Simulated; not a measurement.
System: CsFeS2, space group Immm, 8 atoms in the cell.

```yaml
crystal:
  lattice:
    - [-3.61831, 6.04912, 2.75052]
    - [3.61831, -6.04912, 2.75052]
    - [3.61831, 6.04912, -2.75052]
  atoms:
    - { symbol: S, position: [0.00000, 0.24400, 0.24400] }
    - { symbol: S, position: [0.00000, 0.75600, 0.75600] }
    - { symbol: Cs, position: [0.32900, 0.00000, 0.32900] }
    - { symbol: Cs, position: [0.67100, 0.00000, 0.67100] }
    - { symbol: Fe, position: [0.24200, 0.24200, 0.00000] }
    - { symbol: Fe, position: [0.75800, 0.75800, 0.00000] }
    - { symbol: S, position: [0.65100, 0.50000, 0.15100] }
    - { symbol: S, position: [0.34900, 0.50000, 0.84900] }
```

Level of theory: DFT with r2SCAN, PAW plane waves, Ueff = 5.57 eV on Fe d, spin-polarised, 4×4×4 k mesh, 500 eV cutoff.

What Bader charges does it give?

The Bader charges are Fe +1.29 e, Cs +0.84 e and S from −1.10 to −1.03 e. Summed over the cell, Fe gives up most (2.6 e) and S takes most (4.3 e). The largest moments sit on Fe, up to 4.0 μB, all parallel; the cell's net moment is 10.0 μB.

This magnetic state lies 101 meV an atom above the lowest one found.

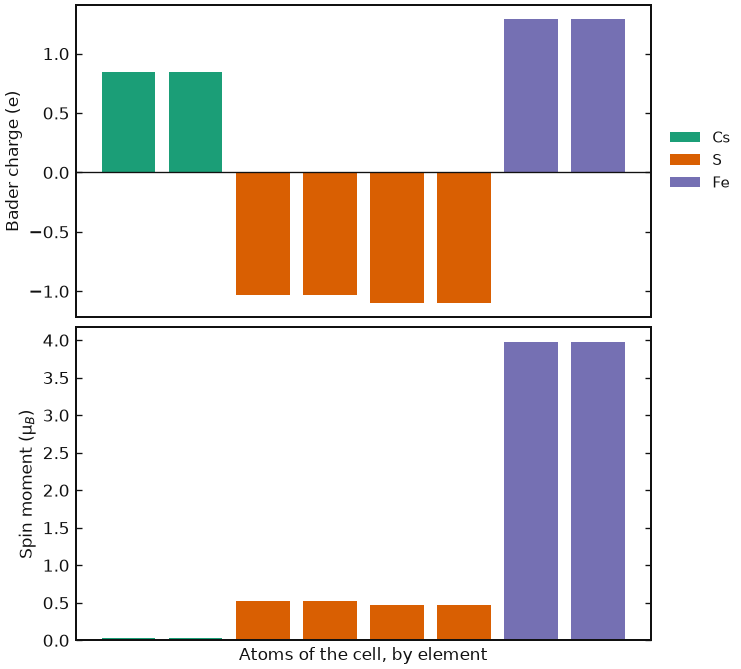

Bader charges of the atoms (positive: electrons lost), with their spin moments below.

The run behind this (8 atoms in its input) needed 2.2 min on one thread (processor not recorded). The program was a development build.
